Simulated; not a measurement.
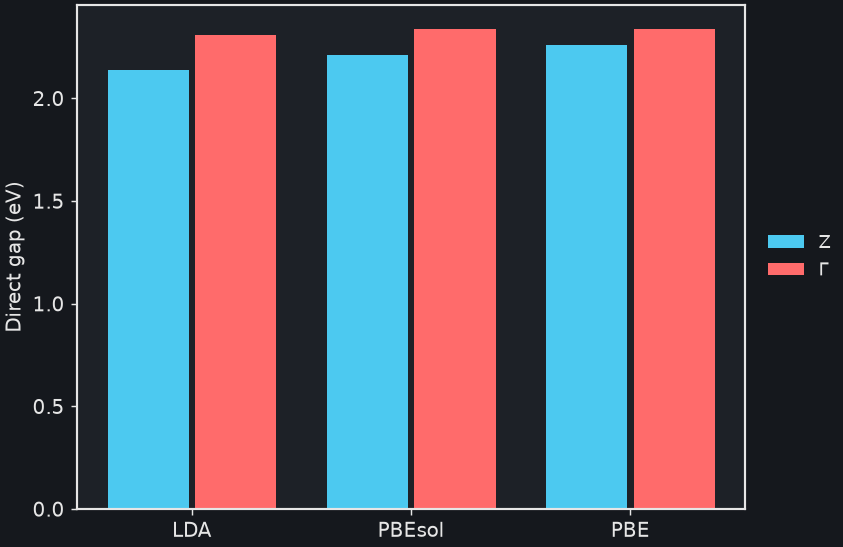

Direct gap at each named k point, by several methods on one cell of NiO₂, space group C2/m, 3 atoms in the primitive cell, volume scaled by a factor 0.98; a = 2.80 Å, b = 2.80 Å, c = 4.77 Å, α = 106.85°, β = 106.85°, γ = 59.99°. All runs are without spin-orbit coupling and carry no moments. In reduced coordinates of the cell that was run, Z is (0, 0, −0.5). The cell is at −7 GPa in PBE. The smallest gap is indirect or lies off these points.

```
method  program  Z (eV)  Γ (eV)
   LDA  unnamed    2.14    2.31
PBEsol  unnamed    2.21    2.34
   PBE  unnamed    2.26    2.34
```

One method is left out: r2SCAN. Predict its row. It was run as: r2SCAN, all-electron LAPW, 11×11×6 k mesh, Fermi-Dirac smearing of 0.05 eV.

A meta-GGA of this kind opens the gap over the LDA and GGA values shown, the highest of which is 2.26 eV (PBE) at Z. r2SCAN gives 2.71 eV at Z and 2.50 eV at Γ, which is +0.45 eV from PBE at Z.

How do the methods rank at Z?

From low to high: LDA 2.14, PBEsol 2.21, PBE 2.26, r2SCAN 2.71 eV.

Settings. LDA: built-in PAW, 11×11×6 k mesh, 420 eV cutoff, Fermi-Dirac smearing of 0.05 eV. PBEsol: built-in PAW, 11×11×6 k mesh, 420 eV cutoff, Fermi-Dirac smearing of 0.05 eV. PBE: built-in PAW, 11×11×6 k mesh, 420 eV cutoff, Fermi-Dirac smearing of 0.05 eV.

The runs come from different bases, which adds differences of its own. LDA, GGA and most meta-GGA functionals understate gaps. LDA and PBEsol: the PAW data sets were made with another functional. Over all k points computed the smallest gap is 0.62 eV in LDA, 0.69 eV in PBEsol, 0.76 eV in PBE and 1.17 eV in r2SCAN, and a mesh with an odd division can miss a smaller one.

Wall time of the runs with 3 atoms in the input: LDA single point, 10 s on 2 threads; PBE single point, 12 s on 2 threads; PBEsol single point, 14 s on one thread; r2SCAN single point, 84 s on 4 threads. They ran on various Intel Xeon processors. Launch command of the longest: `dft run input.yaml --threads 4 --pin off --max-ram 12288MiB --backend cpu --events-out ev --progress --plain --runs-dir out`. The times give a sense of scale, and aren't a controlled comparison. The hosts were shared with other jobs. The program was a development build.
